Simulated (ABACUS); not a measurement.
## A series of single points on GaAs

System: GaAs (P6₃mc, 4 atoms in the cell).
Method: Kohn-Sham DFT of a periodic cell, PBE, PseudoDojo NC SR 0.4.1 PBE standard, no spin polarisation (ABACUS 3.10.1).

The 7 runs differ only in the geometry, by an even scaling of the cell at fixed fractional positions. The structure derives from a Materials Project entry.

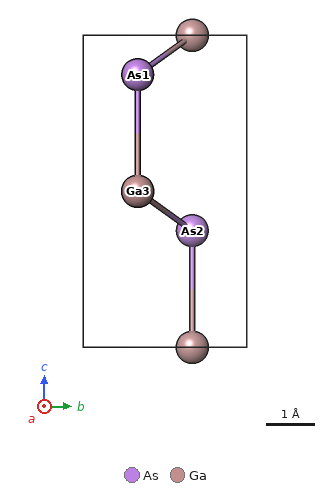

Figure 1. The structure of run 4 (ball-and-stick view of the cell of the calculation, along the a axis; atoms are numbered from 1 in the order of the input).

## Input file of run 4
```
INPUT_PARAMETERS
suffix              GaAs
calculation         scf
basis_type          pw
pseudo_dir          ./
symmetry            1
dft_functional      pbe
ecutwfc             84
pseudo_rcut         10
nspin               1
nbands              34
ks_solver           dav
smearing_method     fd
smearing_sigma      0.00367493
scf_thr             1e-08
scf_nmax            100
mixing_type         broyden
mixing_beta         0.7
cal_force           1
cal_stress          1
kpar                4
```

## File STRU of run 4
```
ATOMIC_SPECIES
As 74.9216 As.upf
Ga 69.7230 Ga.upf

LATTICE_CONSTANT
1.8897261246

LATTICE_VECTORS
3.9935904432 0.0000000000 0.0000000000
-1.9967952216 3.4585507761 0.0000000000
0.0000000000 0.0000000000 6.5861091900

ATOMIC_POSITIONS
Direct

As
0.0
2
0.6666666667 0.3333333333 0.8740159000 1 1 1
0.3333333333 0.6666666667 0.3740159000 1 1 1

Ga
0.0
2
0.6666666667 0.3333333333 0.4999841000 1 1 1
0.3333333333 0.6666666667 0.9999841000 1 1 1
```

## File KPT of run 4
```
K_POINTS
0
Gamma
8 8 4 0 0 0
```

Command:
```bash
OMP_NUM_THREADS=1 mpirun -np 4 abacus > log
```

Run 2 differs from it as follows:
```diff
-3.9935904432 0.0000000000 0.0000000000
--1.9967952216 3.4585507761 0.0000000000
-0.0000000000 0.0000000000 6.5861091900
+3.9396163884 0.0000000000 0.0000000000
+-1.9698081942 3.4118078735 0.0000000000
+0.0000000000 0.0000000000 6.4970968029
```

## Results, with one run withheld

```csv
run,volume per atom (Å³),"free energy per atom, from the lowest run given (meV)",pressure (GPa),gap on the mesh (eV)
1,21.377,53.90,8.10,0.85
2,21.832,?,?,?
3,22.287,18.70,4.41,0.62
4,22.742,8.42,2.85,0.47
5,23.197,2.33,1.45,0.32
6,23.652,0.00,0.21,0.18
7,24.106,0.98,−0.89,0.00
```

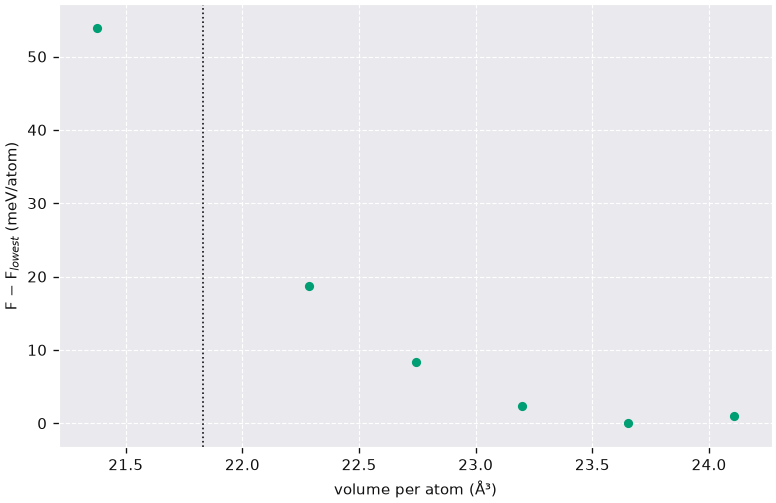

Figure 2. Free energy per atom of the runs given; the dotted line marks run 2.

Estimate the energy of run 2 from the others.

A cubic polynomial in V^(−2/3) (the Birch–Murnaghan form), fitted to the 6 runs given, misses them by at most 0.01 meV per atom. With x = V^(−2/3) − 0.12414 Å⁻², it reads F = 6.4145 + 4253.2 x + 7.0567e+05 x² + 2.5078e+06 x³ (meV per atom). At run 2 it gives 33.67 meV per atom, and the run itself gives 33.69. The slope of the fit gives a pressure −dF/dV of 6.16 GPa there, and the run prints 6.16 GPa. The fit has its minimum at 23.736 Å³ per atom, where V d²F/dV² gives 60 GPa. Cell shape and fractional positions are held, so this is the stiffness under even scaling; the relaxed bulk modulus wasn't computed. The gap on the mesh goes, without turning, from 0.85 eV in run 1 to 0.00 eV in run 7; run 2 has 0.78 eV. These are gaps of this functional on this mesh, which can miss the band edges; they aren't the measured gap.

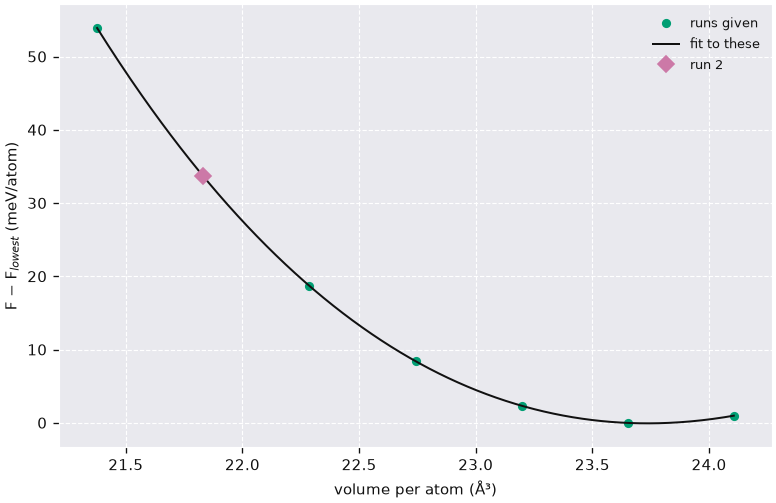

Figure 3. The fit and the withheld run.

## Some lines of the output (run 2)
```
[...]
                             Volume (A^3) = 87.3288
 E_Fermi        0.6917247366         9.4113978659
 E_Fermi        0.7140269103         9.7148345050
 E_Fermi        0.7161644947         9.7439178337
 E_Fermi        0.7193722873         9.7875620911
 E_Fermi        0.7195881980         9.7904997068
 E_Fermi        0.7197448602         9.7926312043
 E_Fermi        0.7197474625         9.7926666107
 E_KS(sigma->0) -730.2482932248      -9935.5377426323
 E_Fermi        0.7197573985         9.7928017967
 final etot is -9935.5377453 eV
 EFERMI = 9.7928017967 eV
 TOTAL-PRESSURE: 61.581007 KBAR
 !FINAL_ETOT_IS -9935.5377453263845382 eV
```

Run times: 7 timed runs behind this (PBE equation of state; inputs of 4 atoms) took 16 to 17 s of wall time each (median 17 s), on 4 MPI ranks of AMD EPYC 9R45 (Zen 5). The hosts were shared with other jobs, which can slow a run.
